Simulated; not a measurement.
# Two runs on ZnCdSe$_{2}$

System: ZnCdSe$_{2}$ (R3m, 4 atoms in the cell).
Method of run A: DFT PBE, scalar-relativistic, plane waves, PAW, no spin polarisation.

The structure derives from a Materials Project entry. Text and figures count atoms from 1; the logs count them from 0 in places.

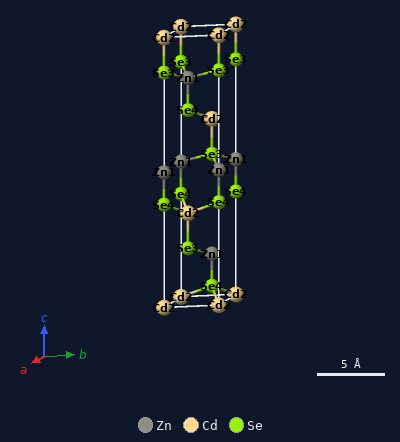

Figure 1. The structure as given in the input (ball-and-stick view of the cell 3 times as large as that of the calculation, set on its symmetry axes, seen slightly off an axis; atoms are numbered from 1 in the order of the input).

Input file, run A:
```yaml
crystal:
  lattice:
    - [2.1124767937, 1.2196390455, 6.9168359716]
    - [-2.1124767937, 1.2196390455, 6.9168359716]
    - [0.0, -2.439278091, 6.9168359716]
  atoms:
    - { symbol: Zn, position: [0.499804, 0.499804, 0.499804] }
    - { symbol: Cd, position: [0.000828, 0.000828, 0.000828] }
    - { symbol: Se, position: [0.130346, 0.130346, 0.130346] }
    - { symbol: Se, position: [0.619022, 0.619022, 0.619022] }
basis:
  ecutwfc: 420
kpoints:
  mp_grid: { grid: [3, 3, 3] }
hamiltonian:
  xc: pbe
scf:
  occupations: { method: gaussian, width: 0.02 }
output:
  forces: true
  stress: true
  eigenvalues: true
```

Hardware: 2 threads of an x86-64 CPU, shared host.

Output, shortened to warnings, some set-up lines, iterations and results (run A):
```
Basis set: ecut = 420 eV, 2105 PW (Γ), FFT grids on a1−a3, a2−a3, a3, exchange–correlation on 60×60×100 points (8 copies of the dense FFT grid, shifted against one another)
Symmetry: 6 space group operations
k-points: 6 of 27 (time reversal used)
Initial density: superposition of atomic densities (neutral atoms: chi_scale 0, normalization atom), corrected by the library's trained network
[...]
SCF iter   1: F=—  HF=-22514.011231 eV  |F-HF|=—  |Δ(HF+E_count)|=         —  Δρ=1.68e-3  dr2=3.40e-3  ethr=1.77e-3  ⟨swp⟩=6.2  Hψ=905  notcnv=0
SCF iter   2: F=—  HF=-22514.011704 eV  |F-HF|=—  |Δ(HF+E_count)|=   4.74e-4  Δρ=8.35e-4  dr2=7.71e-4  ethr=5.31e-6  ⟨swp⟩=2.0  Hψ=415  notcnv=0  defer=8
SCF iter   3: F=—  HF=-22514.011726 eV  |F-HF|=—  |Δ(HF+E_count)|=   2.23e-5  Δρ=3.11e-4  dr2=1.08e-4  ethr=1.20e-6  ⟨swp⟩=2.0  Hψ=404  notcnv=0  defer=3
SCF iter   4: F=—  HF=-22514.011732 eV  |F-HF|=—  |Δ(HF+E_count)|=   5.38e-6  Δρ=1.27e-4  dr2=1.82e-5  ethr=1.69e-7  ⟨swp⟩=2.0  Hψ=388  notcnv=0  defer=3
SCF iter   5: F=—  HF=-22514.011752 eV  |F-HF|=—  |Δ(HF+E_count)|=   2.04e-5  Δρ=6.70e-5  dr2=5.24e-6  ethr=2.85e-8  ⟨swp⟩=2.0  Hψ=289  notcnv=0  defer=3
SCF iter   6: F=—  HF=-22514.011755 eV  |F-HF|=—  |Δ(HF+E_count)|=   2.95e-6  Δρ=2.48e-5  dr2=9.32e-7  ethr=8.18e-9  ⟨swp⟩=2.0  Hψ=295  notcnv=0  defer=3
SCF iter   7: F=-22514.011757 eV  HF=-22514.011756 eV  |F-HF|=1.34e-7  |Δ(HF+E_count)|=   1.33e-6  Δρ=7.01e-6  dr2=8.61e-8  ethr=1.56e-10  ⟨swp⟩=5.3  Hψ=1024  notcnv=0
SCF 1 converged in 7 iterations: F = -22514.011757 eV  dr2 = 8.61e-8
SCF converged after 7 iterations
Free energy (F): -22514.011757 eV
Harris-Foulkes:  -22514.011756 eV  (|F-HF|=1.34e-7)
Internal energy: -22514.011757 eV  (E = F + TS)
E sigma→0 (E₀):  -22514.011757 eV
Fermi energy:    6.889503 eV
--- Per-component energies (eV) ---
  E_band       = -1304.330737
  E_kinetic    = 872.514119
  E_local      = -11003.105683  (includes V_loc(G=0)·N_el)
  E_nonlocal   = -542.839761
  E_hartree    = 5169.779405
  E_xc         = -521.323017
  E_vxc        = -468.580773  (∫ρ·V_xc dr)
  E_paw        = -9735.460642  (= ΣΔE_a)
  E_vpaw       = -501.873320  (= ΣTr[D̂ρ^β])
  E_aug_tail   = -0.001529  (compensation charges beyond the density's cutoff)
  E_ewald      = -6753.574648
  E_smearing   = -0.000000  (= −TS)
  E_closure    = 0.000000  (closes the sum)
  Σ components = -22514.011757   (vs F -22514.011757, Δ=0.00e0)
--- Forces (eV/Å), atoms counted from 1 ---
  atom   1  Zn     0.00000000     0.00000000     0.01295365
  atom   2  Cd     0.00000000     0.00000000     0.13328612
  atom   3  Se    -0.00000000    -0.00000000    -0.05773630
  atom   4  Se    -0.00000000    -0.00000000    -0.08846069
  max |Σ_I F_I| component: 4.28e-5 eV/Å
--- Stress (GPa, compression-positive) ---
        0.563791       0.000000       0.000000
        0.000000       0.563791      -0.000000
        0.000000      -0.000000      -0.634078
  P = ⅓ Tr σ = 0.1645 GPa (1.645 kbar)
```

Run B used a changed input.

The two runs side by side:

```csv
quantity,run A,run B
outcome,converged,converged
free energy per atom (eV),−5628.5029,−5628.5585
gap on the mesh (eV),0.60,0.63
pressure (GPa),0.16,−0.27
largest force (eV/Å),0.133,0.083
SCF iterations,7,8
irreducible k-points,6,85
plane waves at Γ,2105,2105
wall time (shared host),1 s,9.7 s
```

What was changed in the input?

The change (lines with − go, lines with + come):
```diff
-  mp_grid: { grid: [3, 3, 3] }
+  mp_grid: { grid: [9, 9, 9] }
+  populations: true
```

The free energy of run B is 55.6 meV per atom lower, which measures how much it depends on this numerical setting. The pressure goes from 0.16 to −0.27 GPa. The largest force goes from 0.133 to 0.083 eV/Å. The SCF takes 8 iterations against 7. The irreducible k-points go from 6 to 85.

Output, shortened to warnings, some set-up lines, iterations and results (run B):
```
Basis set: ecut = 420 eV, 2105 PW (Γ), FFT grids on a1−a3, a2−a3, a3, exchange–correlation on 60×60×100 points (8 copies of the dense FFT grid, shifted against one another)
Symmetry: 6 space group operations
k-points: 85 of 729 (time reversal used)
Initial density: superposition of atomic densities (neutral atoms: chi_scale 0, normalization atom), corrected by the library's trained network
[...]
SCF iter   1: F=—  HF=-22514.233052 eV  |F-HF|=—  |Δ(HF+E_count)|=         —  Δρ=9.31e-4  dr2=1.81e-3  ethr=1.77e-3  ⟨swp⟩=6.3  Hψ=12775  notcnv=0
SCF iter   2: F=—  HF=-22514.233868 eV  |F-HF|=—  |Δ(HF+E_count)|=   8.16e-4  Δρ=5.59e-4  dr2=5.66e-4  ethr=2.82e-6  ⟨swp⟩=2.1  Hψ=6052  notcnv=0  defer=129
SCF iter   3: F=—  HF=-22514.233966 eV  |F-HF|=—  |Δ(HF+E_count)|=   9.81e-5  Δρ=3.51e-4  dr2=8.38e-5  ethr=8.84e-7  ⟨swp⟩=2.0  Hψ=5049  notcnv=0  defer=129
SCF iter   4: F=—  HF=-22514.233953 eV  |F-HF|=—  |Δ(HF+E_count)|=   1.27e-5  Δρ=1.38e-4  dr2=2.38e-5  ethr=1.31e-7  ⟨swp⟩=2.0  Hψ=4132  notcnv=0  defer=129
SCF iter   5: F=—  HF=-22514.233965 eV  |F-HF|=—  |Δ(HF+E_count)|=   1.14e-5  Δρ=7.11e-5  dr2=7.81e-6  ethr=3.72e-8  ⟨swp⟩=2.0  Hψ=4016  notcnv=0  defer=129
SCF iter   6: F=—  HF=-22514.233976 eV  |F-HF|=—  |Δ(HF+E_count)|=   1.09e-5  Δρ=3.75e-5  dr2=1.64e-6  ethr=1.22e-8  ⟨swp⟩=2.0  Hψ=4656  notcnv=0  defer=129
SCF iter   7: F=—  HF=-22514.233977 eV  |F-HF|=—  |Δ(HF+E_count)|=   1.91e-6  Δρ=1.00e-5  dr2=1.37e-7  ethr=2.56e-9  ⟨swp⟩=2.0  Hψ=5786  notcnv=0  defer=129
SCF iter   8: F=-22514.233978 eV  HF=-22514.233978 eV  |F-HF|=5.69e-9  |Δ(HF+E_count)|=   2.05e-7  Δρ=3.06e-6  dr2=1.20e-8  ethr=1.56e-10  ⟨swp⟩=7.8  Hψ=14633  notcnv=0
SCF 1 converged in 8 iterations: F = -22514.233978 eV  dr2 = 1.20e-8
SCF converged after 8 iterations
Free energy (F): -22514.233978 eV
Harris-Foulkes:  -22514.233978 eV  (|F-HF|=5.69e-9)
Internal energy: -22514.233978 eV  (E = F + TS)
E sigma→0 (E₀):  -22514.233978 eV
Fermi energy:    6.854867 eV
--- Per-component energies (eV) ---
  E_band       = -1306.989153
  E_kinetic    = 871.699887
  E_local      = -11000.165753  (includes V_loc(G=0)·N_el)
  E_nonlocal   = -542.978795
  E_hartree    = 5167.203909
  E_xc         = -521.213889
  E_vxc        = -468.426350  (∫ρ·V_xc dr)
  E_paw        = -9735.203160  (= ΣΔE_a)
  E_vpaw       = -501.525694  (= ΣTr[D̂ρ^β])
  E_aug_tail   = -0.001529  (compensation charges beyond the density's cutoff)
  E_ewald      = -6753.574648
  E_smearing   = -0.000000  (= −TS)
  E_closure    = -0.000000  (closes the sum)
  Σ components = -22514.233978   (vs F -22514.233978, Δ=0.00e0)
--- Forces (eV/Å), atoms counted from 1 ---
  atom   1  Zn     0.00000000     0.00000000    -0.03258038
  atom   2  Cd     0.00000000     0.00000000     0.08297533
  atom   3  Se    -0.00000000    -0.00000000    -0.03788696
  atom   4  Se    -0.00000000    -0.00000000    -0.01250718
  max |Σ_I F_I| component: 8.15e-7 eV/Å
--- Stress (GPa, compression-positive) ---
       -0.310509       0.000000       0.000000
        0.000000      -0.310509      -0.000000
        0.000000       0.000000      -0.175422
  P = ⅓ Tr σ = -0.2655 GPa (-2.655 kbar)
--- Löwdin populations: 4 sites ---
  site symbol       q [e]
     0     Zn     10.7924
     1     Cd     18.7817
     2     Se     17.0059
     3     Se     17.0387
  spilling = 0.005957 (of n_electrons = 64.000000)
```
